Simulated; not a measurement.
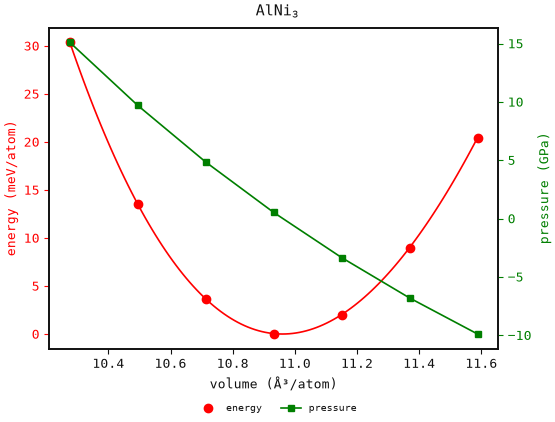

Energy and pressure against volume for AlNi₃, space group Pm-3m (No. 221).

A third-order Birch–Murnaghan fit gives V0 = 10.96 Å³/atom, B0 = 202 GPa and B′ = 4.6. The energy is 30.36 meV/atom at volume 10.28 Å³/atom and 20.44 meV/atom at 11.59 Å³/atom; the lowest computed point is at volume 10.93 Å³/atom (0.05 meV/atom). The pressure falls from 15.10 GPa at volume 10.28 Å³/atom to −9.90 GPa at 11.59 Å³/atom, and changes sign near 10.96 Å³/atom.

Method: plane-wave DFT, collinear spins; energies at scaled volumes of the given cell, shape and fractions fixed, counted from the fit's minimum, third-order Birch-Murnaghan fit. Level: r2SCAN, collinear spin.

k mesh 8×8×8; occupations Fermi–Dirac; smearing width 0.05 eV; potentials built-in PAW; wave cutoff 500 eV; density cutoff 2000 eV.

The given structure:
```xyz
4
Lattice="3.5231 0.0000 0.0000 0.0000 3.5231 0.0000 0.0000 0.0000 3.5231" Properties=species:S:1:pos:R:3 pbc="T T T"
Ni    1.7615    1.7615    0.0000
Ni    1.7615    0.0000    1.7615
Ni    0.0000    1.7615    1.7615
Al    0.0000    0.0000    0.0000
```

Keep in mind: state may lie high.

Timing: the r2SCAN equation of state behind this (4 atoms in its input) needed 2.2 min of wall time on 2 threads of AMD EPYC 7R43 (Zen 3). The host was shared, and the program was a development build.
